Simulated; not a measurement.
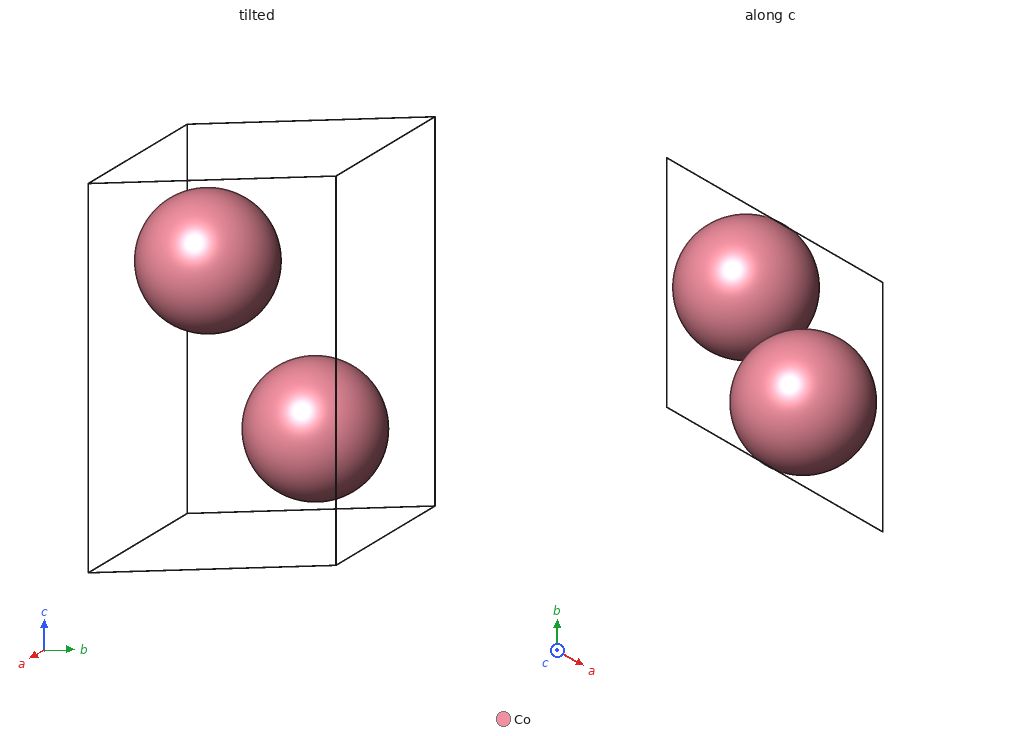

Spheres-only representation of a periodic structure, projected slightly off an axis and along the c axis. The box is the conventional unit cell; atoms on or close to its faces, edges and corners are drawn wherever they repeat. Cell: a = 2.46 Å, b = 2.46 Å, c = 3.97 Å, α = 90.00°, β = 90.00°, γ = 120.00°.

Source of the structure: a structure as deposited in the Crystallography Open Database. The cell was then strained or its atoms displaced on purpose. An electronic-structure calculation with the program was run on it.

Q: Notes on the structure:

A: The element is cobalt. Space group P-1 (No. 2), lattice primitive triclinic. The cell holds two atoms.

All computed values are from DFT PBEsol, scalar-relativistic, plane waves, PAW. Settings: E_cut = 420 eV, 18×18×8 k-points, Gaussian smearing of 0.15 eV, collinear spins.

Q: Which atoms carry magnetic moments in this run, and how do they order?

A: The state reached is ferromagnetic. Sizes: Co 1.6 μB; net moment 3.2 μB in the run's cell of 2 atoms.

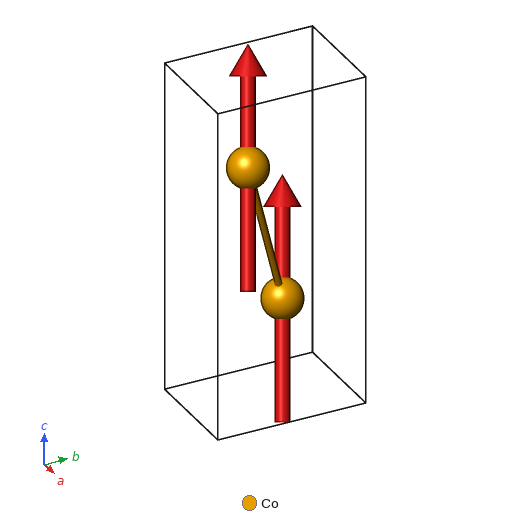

Site moments above 0.25 μB as arrows, small induced ones on non-metal atoms left out (red along the largest or up, blue against, purple across). The run's cell of 2 atoms is drawn.

Q: Is it conducting or gapped at this level?

A: A metal: bands cross the Fermi level.

Q: Does the calculation find this structure at rest?

A: No. The largest force is 0.95 eV/Å, on Co. The pressure is 2.3 GPa, so the cell would expand. The stress isn't hydrostatic: its largest component is 4.7 GPa in size.

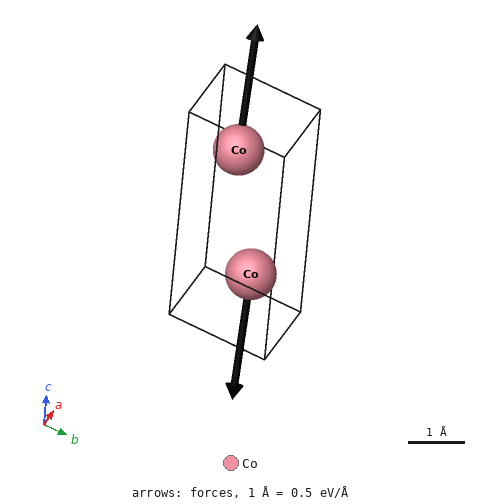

The forces as arrows. The run's cell of 2 atoms is drawn.

The PBEsol single point behind this (2 atoms in its input) took 1.9 min (wall time) on one thread of Arm Neoverse V1, with a peak memory of 1.1 GiB. Launch command: `dft run input.yaml --threads 1 --pin off --max-ram 2560MiB --backend cpu --events-out ev --progress --plain --runs-dir out`. The host was shared with other jobs. The program was a development build.
